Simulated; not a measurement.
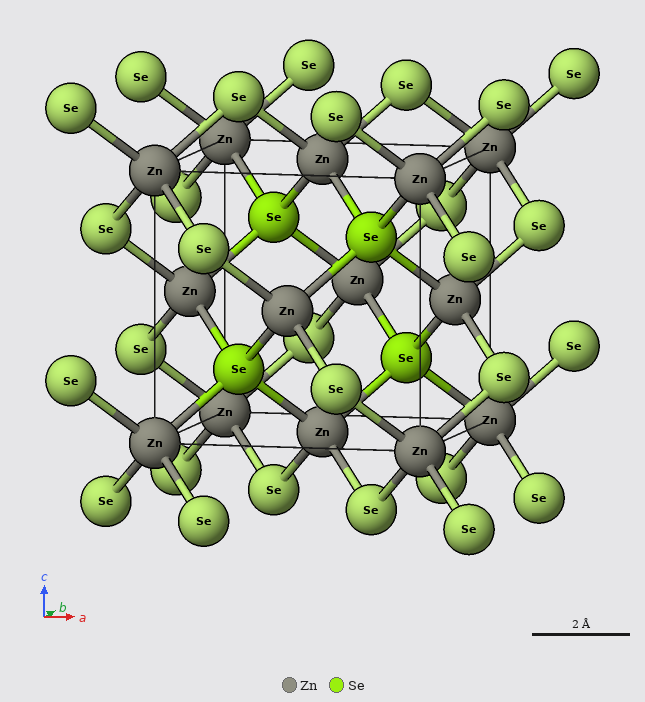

The input geometry (ball-and-stick view of the cell 4 times as large as that of the calculation, set on its symmetry axes, seen slightly off an axis; neighbours outside the cell are drawn fainter).

Molecular dynamics, with input and output: ZnSe

ZnSe (2 atoms in the cell), computed with DFT PBE, scalar-relativistic, plane waves, PAW, no spin polarisation.

The structure derives from a Materials Project entry. It belongs to a series of runs on one base structure; here: as before, with the keys of group xc set back to the reference's.

Input:
```yaml
crystal:
  lattice:
    - [0.0, 2.8324425407, 2.8324425407]
    - [2.8324425407, 0.0, 2.8324425407]
    - [2.8324425407, 2.8324425407, 0.0]
  atoms:
    - { symbol: Zn, position: [0.0, 0.0, 0.0] }
    - { symbol: Se, position: [0.75, 0.75, 0.75] }
basis:
  ecutwfc: 420
kpoints:
  mp_grid: { kspacing: 0.89 }
hamiltonian:
  xc: pbe
scf:
  occupations: { method: gaussian, width: 0.1 }
  max_iter: 80
  convergence: { dr2_threshold: "1e-8 eV" }
output:
  forces: true
  stress: true
  eigenvalues: true
md:
  timestep: 0.5
  n_steps: 3
  ensemble: nvt_nose_hoover
  temperature: 1200
  initial_velocities: maxwell_boltzmann
  seed: 8
```

Command:
```bash
dft run input.yaml --threads 1 --pin off --max-ram 1331MiB --backend cpu --events-out ev --progress --plain --runs-dir out
```

Log:
```
Warning: md: disabling space-group detection — thermal motion breaks the input geometry's symmetry, so no spatial operation reduces the k-mesh or symmetrises the density; time reversal is kept, so that k and −k are solved as one point where they differ and the mesh holds both, and exact exchange and, on two spinor components, a DFT+U term hold to it where the run has them: on two components no moment then forms, and a state that bears one, which a typed moment (crystal.atoms[].spin; refused beside efield: under a hybrid functional) reaches, can lie lower, under hf by electronvolts; crystal.symmetry.detect: false (a key that needs symmetry detection or time reversal refuses this as the deck is read) with time_reversal: false beside it drops time reversal too
Warning: output.stress: scf.convergence.dr2_threshold = 1e-8 eV is looser than the 2e-10 eV advised for a printed stress (1e-10 eV for each atom of the cell: 2). What an SCF threshold leaves in a stress goes as its square root, and in the free energy as the threshold itself, and one threshold admits the most on a small cell: of the crystals measured, under no hybrid functional and no lock of the moments, on runs that ended without the residual-converged pass, on stresses that held no estimate of that error, the worst erred by over 100 MPa in a component at 1e-7 eV an atom and by under 5 at 1e-10. Set scf.convergence.dr2_threshold to 2e-10 eV or tighter. The threshold is an SCF's pass mark: one that does not reach it within its budget of iterations ends unconverged, or closes short of it on a stop that the run arms, and scf.convergence.dr2_threshold's page says what that costs each kind of run
Engine: dft, x86_64-unknown-linux-gnu
Pseudopotentials: kind: paw
Pseudopotential: Zn, paw, valence charge 12, recommended cutoff 420 eV (normal), Zn.paw
Pseudopotential: Se, paw, valence charge 16, recommended cutoff 420 eV (normal), Se.paw
Functional definition: PBE
  parameter kappa = 0.804
  parameter beta = 0.06672455060314922
  exchange = pbe_x(kappa = kappa, mu = beta*pi^2/3)
  correlation = pbe_c(beta = beta)
Crystal: 2 atoms, lattice volume = 45.448 Å³
Basis set: ecut = 420 eV, 893 PW (Γ), exchange–correlation on 54×54×54 points (8 copies of the dense FFT grid, shifted against one another)
Bands: 18, of which v1, the nominal top of the filled ones, is band 14 counted from 1 (13 counted from 0)
Symmetry: 1 space group operations
k-points: 14 of 27 (time reversal used)
Non-local potential: Zn, projectors of the file, l = 0: 2, l = 1: 2, l = 2: 3, l = 3: 1
Non-local potential: Se, projectors of the file, l = 0: 2, l = 1: 2, l = 2: 3, l = 3: 1
PAW form: soft (Blöchl's): semilocal exchange-correlation on the pseudo side does not see the compensation charge
PAW one-centre angular grid: Zn, 590 points (default); XC on 64 Gauss nodes
PAW one-centre angular grid: Se, 590 points (default); XC on 64 Gauss nodes
Initial density: superposition of atomic densities (neutral atoms: chi_scale 0, normalization atom), corrected by the library's trained network
Initial wavefunctions: pseudopotential atomic-orbital guess
Functional: x = pbe(κ = 0.804, μ = 0.2195149727645171), c = pbe(β = 0.06672455060314922)
SCF iter   1: F=—  HF=-8789.247232 eV  |F-HF|=—  |Δ(HF+E_count)|=         —  Δρ=3.49e-3  dr2=9.06e-3  ethr=1.77e-3  ⟨swp⟩=5.1  Hψ=1278  notcnv=0
preconditioner: auto → none  [insulator: Δε(μ)=1.287 eV  Ē_g=12.031 eV  σ=0.100 eV  W_gap=1.00  n_scr=14 (ndim 8)  ℏωp=23.4 eV  f_vac=0.121  D(μ)=0.00/eV (n_scr^D=0)  ε∞_Penn≈4.8]
SCF iter   2: F=—  HF=-8789.244978 eV  |F-HF|=—  |Δ(HF+E_count)|=   2.25e-3  Δρ=1.22e-3  dr2=5.06e-4  ethr=3.24e-5  ⟨swp⟩=2.1  Hψ=495  notcnv=0
SCF iter   3: F=—  HF=-8789.244939 eV  |F-HF|=—  |Δ(HF+E_count)|=   3.92e-5  Δρ=4.74e-4  dr2=1.10e-4  ethr=1.81e-6  ⟨swp⟩=2.0  Hψ=448  notcnv=0
SCF iter   4: F=—  HF=-8789.244970 eV  |F-HF|=—  |Δ(HF+E_count)|=   3.13e-5  Δρ=3.32e-4  dr2=3.18e-5  ethr=3.91e-7  ⟨swp⟩=2.0  Hψ=365  notcnv=0
SCF iter   5: F=—  HF=-8789.244971 eV  |F-HF|=—  |Δ(HF+E_count)|=   4.98e-7  Δρ=6.99e-5  dr2=1.34e-6  ethr=1.14e-7  ⟨swp⟩=2.0  Hψ=364  notcnv=0
SCF iter   6: F=—  HF=-8789.244973 eV  |F-HF|=—  |Δ(HF+E_count)|=   2.61e-6  Δρ=1.48e-5  dr2=5.82e-8  ethr=4.79e-9  ⟨swp⟩=2.0  Hψ=378  notcnv=0
SCF iter   7: F=-8789.244973 eV  HF=-8789.244973 eV  |F-HF|=6.77e-10  |Δ(HF+E_count)|=   1.14e-7  Δρ=1.32e-6  dr2=6.46e-10  ethr=3.57e-11  ⟨swp⟩=5.6  Hψ=1163  notcnv=0
SCF 1 converged in 7 iterations: F = -8789.244973 eV  dr2 = 6.46e-10
  greatest PAW one-centre occupation: 1.000 electrons in one spin orbital (limit 2), on the Se atom at site 1 (counted from 0), in its partial waves of l = 2
md step     0: t =     0.00 fs  T =  1200.0 K  F+E_penalty+E_count = -8789.24497342 eV  E_kin = 0.155112 eV  conserved = -8789.08986142 eV  P_inst = 4.2459 GPa  (7 SCF iters)
Initial density: handed on by an earlier stage of this run
Initial wavefunctions: those handed on with the density
iter 1 solved again at ethr=8.01e-8 eV; its pass at ethr=3.10e-3 eV (dr2=2.24e-5 eV) is discarded
SCF iter   1: F=—  HF=-8789.244922 eV  |F-HF|=—  |Δ(HF+E_count)|=         —  Δρ=3.19e-4  dr2=2.28e-5  ethr=8.01e-8  ⟨swp⟩=2.1  Hψ=1257  notcnv=0
preconditioner: auto → none  [insulator: Δε(μ)=1.251 eV  Ē_g=12.045 eV  σ=0.100 eV  W_gap=1.00  n_scr=14 (ndim 8)  ℏωp=23.4 eV  f_vac=0.129  D(μ)=0.00/eV (n_scr^D=0)  ε∞_Penn≈4.8]
SCF iter   2: F=—  HF=-8789.244912 eV  |F-HF|=—  |Δ(HF+E_count)|=   1.01e-5  Δρ=1.12e-4  dr2=2.35e-6  ethr=8.01e-8  ⟨swp⟩=2.0  Hψ=322  notcnv=0
SCF iter   3: F=—  HF=-8789.244915 eV  |F-HF|=—  |Δ(HF+E_count)|=   2.56e-6  Δρ=1.96e-5  dr2=7.52e-8  ethr=8.40e-9  ⟨swp⟩=2.0  Hψ=353  notcnv=0
SCF iter   4: F=-8789.244915 eV  HF=-8789.244915 eV  |F-HF|=7.28e-12  |Δ(HF+E_count)|=   9.08e-8  Δρ=3.59e-6  dr2=3.82e-9  ethr=3.57e-11  ⟨swp⟩=6.2  Hψ=1210  notcnv=0
SCF 2 converged in 4 iterations: F = -8789.244915 eV  dr2 = 3.82e-9
md step     1: t =     0.50 fs  T =  1199.5 K  F+E_penalty+E_count = -8789.24491470 eV  E_kin = 0.155053 eV  conserved = -8789.08986150 eV  P_inst = 4.2462 GPa  (4 SCF iters)
iter 1 solved again at ethr=7.96e-8 eV; its pass at ethr=3.10e-3 eV (dr2=2.23e-5 eV) is discarded
SCF iter   1: F=—  HF=-8789.244750 eV  |F-HF|=—  |Δ(HF+E_count)|=         —  Δρ=3.19e-4  dr2=2.27e-5  ethr=7.96e-8  ⟨swp⟩=2.1  Hψ=1269  notcnv=0
preconditioner: auto → none  [insulator: Δε(μ)=1.246 eV  Ē_g=12.045 eV  σ=0.100 eV  W_gap=1.00  n_scr=14 (ndim 8)  ℏωp=23.4 eV  f_vac=0.129  D(μ)=0.00/eV (n_scr^D=0)  ε∞_Penn≈4.8]
SCF iter   2: F=—  HF=-8789.244741 eV  |F-HF|=—  |Δ(HF+E_count)|=   8.85e-6  Δρ=1.12e-4  dr2=2.35e-6  ethr=7.96e-8  ⟨swp⟩=2.0  Hψ=322  notcnv=0
SCF iter   3: F=—  HF=-8789.244739 eV  |F-HF|=—  |Δ(HF+E_count)|=   2.47e-6  Δρ=1.97e-5  dr2=7.58e-8  ethr=8.38e-9  ⟨swp⟩=2.1  Hψ=354  notcnv=0
SCF iter   4: F=-8789.244739 eV  HF=-8789.244739 eV  |F-HF|=6.35e-10  |Δ(HF+E_count)|=   9.54e-8  Δρ=3.42e-6  dr2=3.43e-9  ethr=3.57e-11  ⟨swp⟩=6.1  Hψ=1184  notcnv=0
SCF 3 converged in 4 iterations: F = -8789.244739 eV  dr2 = 3.43e-9
md step     2: t =     1.00 fs  T =  1198.2 K  F+E_penalty+E_count = -8789.24473899 eV  E_kin = 0.154877 eV  conserved = -8789.08986171 eV  P_inst = 4.2471 GPa  (4 SCF iters)
iter 1 solved again at ethr=7.94e-8 eV; its pass at ethr=3.10e-3 eV (dr2=2.22e-5 eV) is discarded
SCF iter   1: F=—  HF=-8789.244458 eV  |F-HF|=—  |Δ(HF+E_count)|=         —  Δρ=3.18e-4  dr2=2.26e-5  ethr=7.94e-8  ⟨swp⟩=2.1  Hψ=1269  notcnv=0
preconditioner: auto → none  [insulator: Δε(μ)=1.240 eV  Ē_g=12.045 eV  σ=0.100 eV  W_gap=1.00  n_scr=14 (ndim 8)  ℏωp=23.4 eV  f_vac=0.129  D(μ)=0.00/eV (n_scr^D=0)  ε∞_Penn≈4.8]
SCF iter   2: F=—  HF=-8789.244449 eV  |F-HF|=—  |Δ(HF+E_count)|=   9.67e-6  Δρ=1.11e-4  dr2=2.34e-6  ethr=7.94e-8  ⟨swp⟩=2.0  Hψ=322  notcnv=0
SCF iter   3: F=—  HF=-8789.244447 eV  |F-HF|=—  |Δ(HF+E_count)|=   1.57e-6  Δρ=1.99e-5  dr2=7.75e-8  ethr=8.36e-9  ⟨swp⟩=2.0  Hψ=355  notcnv=0
SCF iter   4: F=—  HF=-8789.244447 eV  |F-HF|=—  |Δ(HF+E_count)|=   1.00e-7  Δρ=7.13e-6  dr2=1.52e-8  ethr=3.57e-11  ⟨swp⟩=6.1  Hψ=1217  notcnv=0
SCF iter   5: F=-8789.244447 eV  HF=-8789.244447 eV  |F-HF|=5.66e-9  |Δ(HF+E_count)|=   3.17e-9  Δρ=3.80e-6  dr2=3.92e-9  ethr=3.57e-11  ⟨swp⟩=4.1  Hψ=902  notcnv=0
SCF 4 converged in 5 iterations: F = -8789.244447 eV  dr2 = 3.92e-9
md step     3: t =     1.50 fs  T =  1195.9 K  F+E_penalty+E_count = -8789.24444709 eV  E_kin = 0.154585 eV  conserved = -8789.08986183 eV  P_inst = 4.2485 GPa  (5 SCF iters)
```

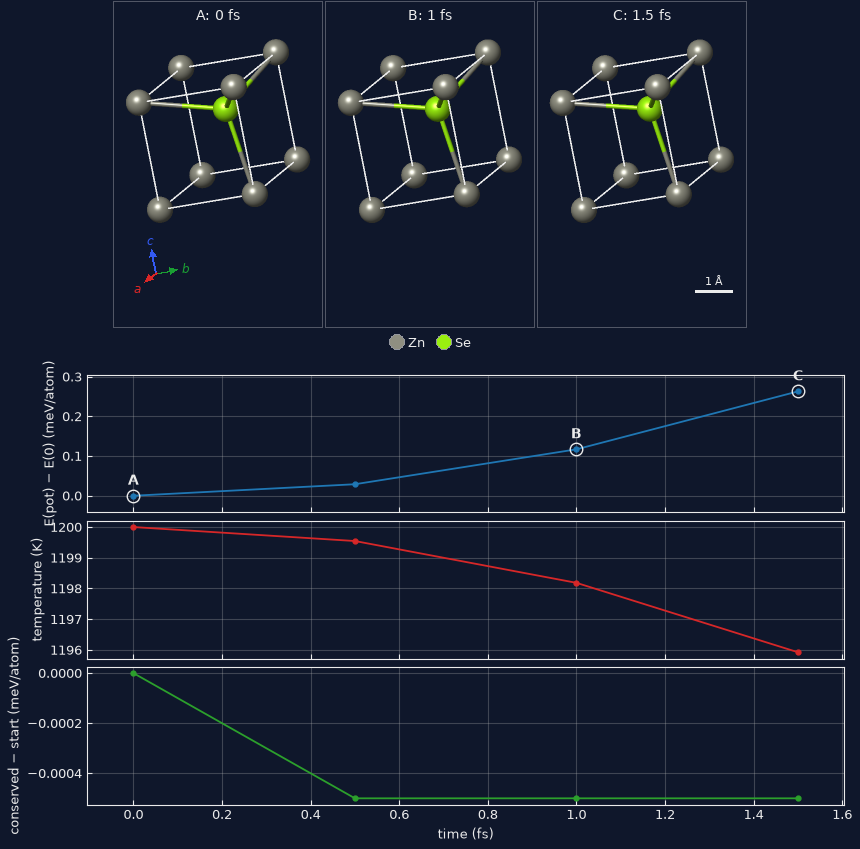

Frames of the molecular dynamics (ball-and-stick, reduced simulation cell, seen slightly off an axis) above the curves, on which the letters mark them. The trajectory kept here has 4 frames over 1.5 fs. The temperature starts at 1200 K, ranges from 1196 to 1200 K and averages 1197 K over the second half. The potential energy ends 0.3 meV/atom above its first value. The conserved quantity stays within 0.0005 meV/atom. With the common drift removed, the root-mean-square displacement is 0.01 Å.

```
SCF converged after 5 iterations
Free energy (F): -8789.244447 eV
Harris-Foulkes:  -8789.244447 eV  (|F-HF|=5.66e-9)
Internal energy: -8789.244447 eV  (E = F + TS)
E sigma→0 (E₀):  -8789.244447 eV
Fermi energy:    7.529486 eV
--- Per-component energies (eV) ---
  E_band       = -377.958910
  E_kinetic    = 251.204751
  E_local      = -4392.240250  (includes V_loc(G=0)·N_el)
  E_nonlocal   = 18.520470
  E_hartree    = 2036.822833
  E_xc         = -241.659770
  E_vxc        = -150.516095  (∫ρ·V_xc dr)
  E_paw        = -3739.668589  (= ΣΔE_a)
  E_vpaw       = -178.575148  (= ΣTr[D̂ρ^β])
  E_aug_tail   = -0.000895  (compensation charges beyond the density's cutoff)
  E_ewald      = -2722.222998
  E_smearing   = -0.000000  (= −TS)
  E_closure    = -0.000000  (closes the sum)
  Σ components = -8789.244447   (vs F -8789.244447, Δ=0.00e0)
--- Forces (eV/Å), atoms counted from 1 ---
  atom   1  Zn     0.07306229     0.01322066    -0.01884291
  atom   2  Se    -0.07307476    -0.01322292     0.01884609
  max |Σ_I F_I| component: 1.25e-5 eV/Å
--- Stress (GPa, compression-positive) ---
        3.519164      -0.064207       0.045042
       -0.064207       3.523310       0.249045
        0.045042       0.249045       3.523165
  P = ⅓ Tr σ = 3.5219 GPa (35.219 kbar)
--- Band table (eV; the first three rows and the last of 14) ---
  k-point 0: bands = ["-39.8402", "-39.8395", "-39.8378", "-39.8345", "-39.8342", "-6.3639", "0.2459", "0.2522", "0.2603", "0.6153", "0.6153", "6.8774", "6.8916", "6.9089", "8.1491", "12.6224", "12.6344", "12.6448"]
  k-point 1: bands = ["-39.8401", "-39.8394", "-39.8378", "-39.8345", "-39.8341", "-5.7917", "0.3160", "0.3196", "0.4334", "0.6222", "0.6230", "2.8108", "6.1918", "6.2173", "9.5121", "13.2796", "13.3237", "14.4462"]
  k-point 2: bands = ["-39.8401", "-39.8395", "-39.8377", "-39.8345", "-39.8341", "-5.7900", "0.3183", "0.3239", "0.4289", "0.6216", "0.6229", "2.7989", "6.1838", "6.2243", "9.5227", "13.2736", "13.3437", "14.4491"]
  k-point 13: bands = ["-39.8400", "-39.8394", "-39.8376", "-39.8344", "-39.8342", "-5.3548", "0.3544", "0.4377", "0.5721", "0.6233", "0.8508", "2.1576", "3.7050", "5.3644", "10.7104", "13.2021", "15.3229", "15.3279"]
--- MD trajectory: 3 steps, t = 0.0 → 1.5 fs ---
  final state: T = 1195.9 K   F+E_penalty+E_count = -8789.24444709 eV   E_kin = 0.154585 eV
  conserved energy: peak-to-peak 4.117e-7 eV (2.058e-7 eV/atom) over 1.5 fs
```

File md.tsv:
```
# step	time_fs	lagrangian_ev	e_kin_ev	conserved_ev	temperature_k	n_scf	instantaneous_pressure_gpa	pulay_correction_pressure_gpa	volume_ang3	basis_selection	selection_volumetric_strain	selection_max_deviatoric_strain	pulay_correction_read	pulay_correction_kernel_widenings	a_ang	b_ang	c_ang	alpha_deg	beta_deg	gamma_deg	quantum_kinetic_energy_ev	gyration_radius_ang	target_temperature_k	e_deformation_potential
0	0.000000	-8.7892449734e3	1.5511199872e-1	-8.7890898614e3	1200.0000	7	4.2458606700e0	5.5113121878e-2	nan	nan	nan	nan	nan	nan	nan	nan	nan	nan	nan	nan	nan	nan	nan	0.0000000000e0
1	0.500000	-8.7892449147e3	1.5505319539e-1	-8.7890898615e3	1199.5451	4	4.2461623545e0	5.5112122659e-2	nan	nan	nan	nan	nan	nan	nan	nan	nan	nan	nan	nan	nan	nan	nan	0.0000000000e0
2	1.000000	-8.7892447390e3	1.5487728412e-1	-8.7890898617e3	1198.1842	4	4.2470617870e0	5.5113502033e-2	nan	nan	nan	nan	nan	nan	nan	nan	nan	nan	nan	nan	nan	nan	nan	0.0000000000e0
3	1.500000	-8.7892444471e3	1.5458528396e-1	-8.7890898618e3	1195.9252	5	4.2484938165e0	5.5119108618e-2	nan	nan	nan	nan	nan	nan	nan	nan	nan	nan	nan	nan	nan	nan	nan	0.0000000000e0
```

Trajectory as extended XYZ (Å, eV, eV/Å), 4 frames, from step=0 to step=3:
```
2
Lattice="0.0000 2.8324 2.8324 2.8324 0.0000 2.8324 2.8324 2.8324 0.0000" Properties=species:S:1:pos:R:3:forces:R:3 step=0 time_fs=0.0 energy=-8789.24497 temperature=1200.0 pressure_GPa=4.25
Zn    0.0000    0.0000    0.0000    0.0000   0.0000   0.0000
Se    4.2487    4.2487    4.2487    0.0000   0.0000   0.0000
2
Lattice="0.0000 2.8324 2.8324 2.8324 0.0000 2.8324 2.8324 2.8324 0.0000" Properties=species:S:1:pos:R:3:forces:R:3 step=1 time_fs=0.5 energy=-8789.24491 temperature=1199.5 pressure_GPa=4.25
Zn   -0.0024   -0.0005    0.0006    0.0244   0.0046  -0.0064
Se    4.2506    4.2490    4.2481   -0.0245  -0.0046   0.0065
2
Lattice="0.0000 2.8324 2.8324 2.8324 0.0000 2.8324 2.8324 2.8324 0.0000" Properties=species:S:1:pos:R:3:forces:R:3 step=2 time_fs=1.0 energy=-8789.24474 temperature=1198.2 pressure_GPa=4.25
Zn   -0.0048   -0.0009    0.0013    0.0488   0.0090  -0.0127
Se    4.2526    4.2494    4.2476   -0.0488  -0.0090   0.0127
2
Lattice="0.0000 2.8324 2.8324 2.8324 0.0000 2.8324 2.8324 2.8324 0.0000" Properties=species:S:1:pos:R:3:forces:R:3 step=3 time_fs=1.5 energy=-8789.24445 temperature=1195.9 pressure_GPa=4.25
Zn   -0.0071   -0.0014    0.0019    0.0731   0.0132  -0.0188
Se    4.2546    4.2498    4.2471   -0.0731  -0.0132   0.0188
```

Key numbers:

- outcome: finished
- mean temperature over the second half: 1197 K
- trajectory: 3 steps, 1.5 fs
- ensemble: nvt_nose_hoover
- temperature in the input: 1200 K
- time step: 0.5 fs
- space group of the start (tolerance 0.01 Å): F-43m (216)
- electrons treated: 28
- potential energy (free energy of the electrons) (last step): −8789.2444 eV
- Fermi energy (last step): 7.529 eV
- gap on the k-point mesh (last step): 1.24 eV
- pressure (without the kinetic term) (last step): 3.52 GPa
- largest force (length of the vector) (last step): 0.077 eV/Å
- hardware: 1 thread of an x86-64 CPU, shared host
- wall time: 18 s
- peak memory: 0.33 GiB

Notes:

Warnings of the run: the SCF threshold is looser than advised for the printed stress. So short a trajectory is not equilibrated.
